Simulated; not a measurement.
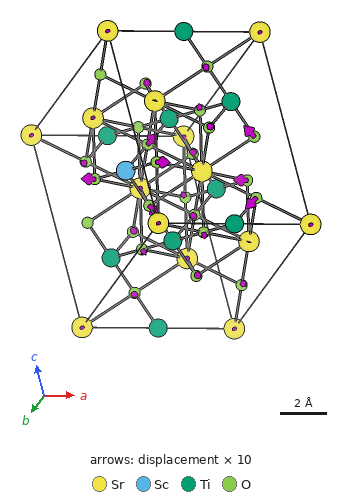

A relaxation of a defect cell of composition Sr7ScTi6O21. The starting structure is drawn; purple arrows show the displacements, magnified 10 times.

Style: ball-and-stick. Shown: the cell of the calculation, from a free direction.

Level of theory: DFT PBEsol, scalar-relativistic, plane waves, PAW. Set-up: plane-wave cutoff 420 eV; k-point mesh 3 × 3 × 3; occupations gaussian; smearing width 0.02 eV; collinear spin; atoms relaxed in a fixed cell; force threshold 0.03 eV/Å; at most 40 steps.

> Atoms of which element are displaced furthest, and by how much?

Oxygen: up to 0.081 Å, against 0.008 Å for strontium.

> Describe the change and its energy.

The largest moves, 0.081 Å, are those of O atoms. By element the largest moves are O 0.081 Å, Sr 0.008 Å, Ti 0.003 Å. Sc stays in place. The lattice vectors keep their values. Among the contacts that change: O–Sc 1.946 → 2.024 Å, O–Ti 1.946 → 1.869 Å, O–Sr 2.751 → 2.714 Å, O–Sr 2.751 → 2.778 Å. Among the angles between lasting bonds that change: Sr–O–Sr 180.0° → 176.9°. After 4 geometry steps the energy has fallen by 0.672 eV per cell of the calculation. The largest force component goes from 2.8 to 0.022 eV/Å. The program noted that the starting moments weren't kept. The run took 80 s on 8 threads of Arm Neoverse V2, with other jobs on the host, peak memory 2.7 GiB.

Limits of the set-up: the periodic images lie only 6.7 Å apart, so the values are limited by the cell's size.
